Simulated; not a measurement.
CoSi

Input

```
crystal:
  lattice:
    - [0.0, 2.781334, 2.781334]
    - [2.781334, 0.0, 0.0]
    - [0.0, 2.781334, -2.781334]
  atoms:
    - { symbol: Co, position: [0.0, 0.0, 0.0], spin: 0.6, spin_axis: [0.0, 0.0, 1.0] }
    - { symbol: Co, position: [0.5, 0.0, 0.5], spin: 0.6, spin_axis: [0.0, 0.0, -1.0] }
    - { symbol: Si, position: [0.5, 0.5, 0.0] }
    - { symbol: Si, position: [0.0, 0.5, 0.5] }
magnetization:
  noncollinear: true
kpoints:
  mp_grid: { grid: [9, 13, 9] }
scf:
  occupations: { method: fermi_dirac, width: 0.03 }
  lower_state_search: "off"
hamiltonian:
  xc: pbe
  pseudopotentials: { kind: paw }
output:
  eigenvalues: false
  write_density: true
  write_potential: true
  elf: true
  volumetric_format: npy
```

Command:

```sh
dft run input.yaml --threads 2 --pin off --max-ram 6144MiB --backend cpu --events-out ev --progress --plain --runs-dir out
```

Space group Pm-3m; a structure from a database of computed crystals, not necessarily the ambient phase; the program warned that a starting moment wasn't kept; with non-collinear spins.

These are results of DFT, PBE, PAW with the program's default frozen-core files, scalar-relativistic, not measurements.

### What will maps of the valence pseudo-density and electron localisation function show?

Co–Si (2.41 Å): the density is about 0.41 e/Å³ at the midpoint; the ELF peaks at about 0.65 in the valence shell of Si, 0.9 Å from its nucleus, and is about 0.45 at the midpoint.

### Does the calculation give a band gap?

It has no gap at the Fermi level in this calculation.

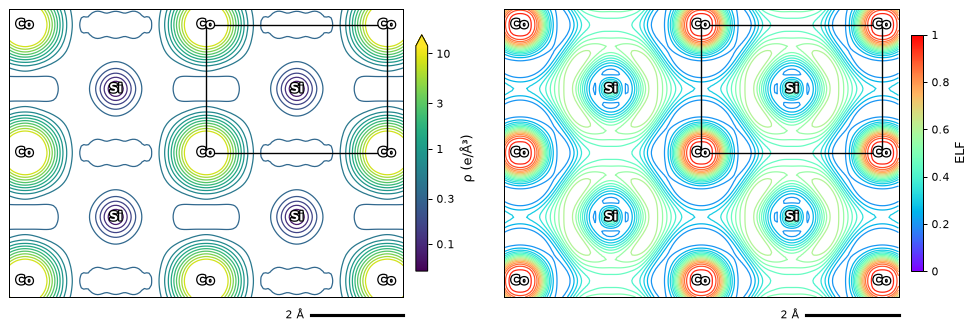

Computed valence pseudo-density and electron localisation function on the (001) plane of the calculation cell, in this order. 

Time and hardware: the run behind this (4 atoms in its input) took 2 min of wall time on 2 threads of Arm Neoverse N1, with a peak memory of 0.62 GiB. The host was shared with other jobs. The program was a development build.
